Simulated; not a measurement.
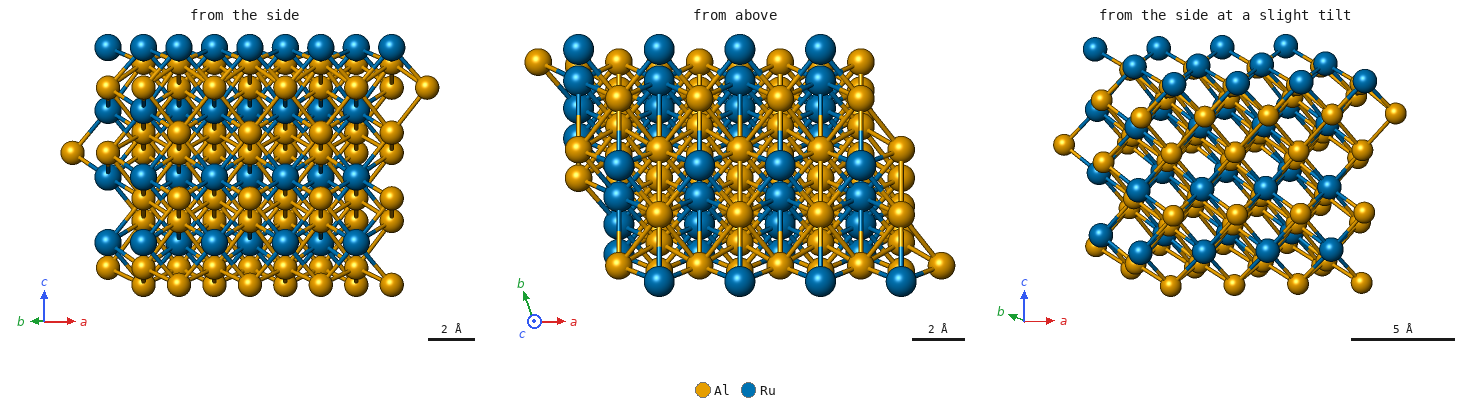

A ball-and-stick picture of a periodic slab, seen from the side, from above and from the side at a slight tilt. The surface normal points up in side views; the vacuum is left out. 4×2 cells are drawn in the plane, with atoms at the edges repeated.

The cell holds 8 Al, 4 Ru. The slab was cut from bulk Al2Ru (I4/mmm).

Q: Which elements lie outermost on each side?

A: The top face ends in Ru, the bottom face in Al. The faces differ, so the slab can carry a dipole.

Q: Read the thickness off the scale bar.

A: About 10 Å from the lowest to the highest atom.

Q: What layers make up the slab, from top to bottom?

A: Twelve planes: Ru / Al / Al / Ru / Al / Al / Ru / Al / Al / Ru / Al / Al.

Q: Name the surface by its Miller indices.

A: (1 0 1).

The numbers come from DFT PBEsol, scalar-relativistic, plane waves, PAW, using a kinetic-energy cutoff of 420 eV, a 12×8×1 k-point grid, Gaussian smearing of 0.1 eV, no spin polarisation.

Q: Work functions?

A: 4.16 eV at the top and 4.20 eV at the bottom.

Starting structure: a structure based on an entry of the Materials Project, from which, or from its relaxed cell, a slab was cut. The atoms were relaxed in a fixed cell with the program, DFT PBEsol, scalar-relativistic, plane waves, PAW.

The PBEsol relaxation behind this (12 atoms in its input) took 12 min of wall time on one thread of virtual AMD Turin (Zen 5), with a peak memory of 1 GiB. Command: `dft run input.yaml --threads 1 --pin off --max-ram 2560MiB --backend cpu --events-out ev --progress --plain --runs-dir out`. The host was shared, so the time is rough. The program was a development build.
